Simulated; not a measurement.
System: PbS, space group Fm-3m (No. 225).

Starting cell:
```xyz
2
Lattice="0.0000 2.9650 2.9650 2.9650 0.0000 2.9650 2.9650 2.9650 0.0000" Properties=species:S:1:pos:R:3 pbc="T T T"
Pb    0.0000    0.0000    0.0000
S     2.9650    2.9650    2.9650
```

Computed with an electronic-structure code: all atoms of one element of a crystal moved along a line, all else fixed, by plane-wave density functional theory with PAW datasets, free energies less that of the undisturbed cell, pressure positive in compression; scalar-relativistic. Level: PBE, no spin polarisation.

wave cutoff 420 eV; k mesh 10×10×10; occupations Gaussian; smearing width 0.03 eV; k shift (0, 0, 0) (mesh steps); start as given; moved element S; direction (0.5774, 0.5774, 0.5774) (Cartesian unit vector).

The points at displacement −0.075, −0.025, 0.05 and 0.1 follow from computed ones by symmetry.

What does the calculation give for the energy change, force along the direction (sum over moved atoms) and pressure against displacement? The displacement takes the values −0.1000, −0.0750, −0.0500, −0.0250, 0.0000, 0.0125, 0.0250, 0.0375, 0.0500, 0.0625, 0.0750, 0.0875, 0.1000 Å.

The energy change is 0.0030 eV/cell at displacement −0.1000 Å and 0.0030 eV/cell at 0.1000 Å; the lowest computed point is at displacement 0.0000 Å (0.0000 eV/cell), in a single well. The force along the direction (sum over moved atoms) falls from 0.0663 eV/Å at displacement −0.1000 Å to −0.0663 eV/Å at 0.1000 Å, and changes sign near 0.000 Å. The pressure goes from 2.434 GPa at displacement −0.1000 Å to 2.434 GPa at 0.1000 Å, not monotonically, with a low of 2.284 GPa at 0.0000 Å. The harmonic force constant k (E = k x²/2 near the start) is 0.547 eV/Å².

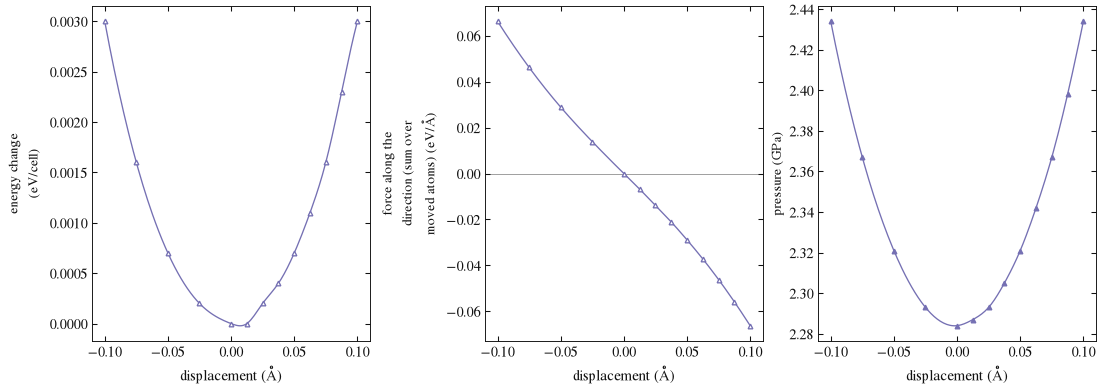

Note: reference crystal is not relaxed.

Cost: 9 of the runs behind this (PBE single point; inputs of 2 atoms) took 2.2 to 9.9 s of wall time each (median 9.2 s), on one thread of Arm Neoverse V1 or Arm Neoverse V2. Launch command: `dft run input.yaml --threads 1 --pin off --max-ram 2560MiB --backend cpu --events-out ev --progress --plain --runs-dir out`. The hosts were shared, and the program was a development build.
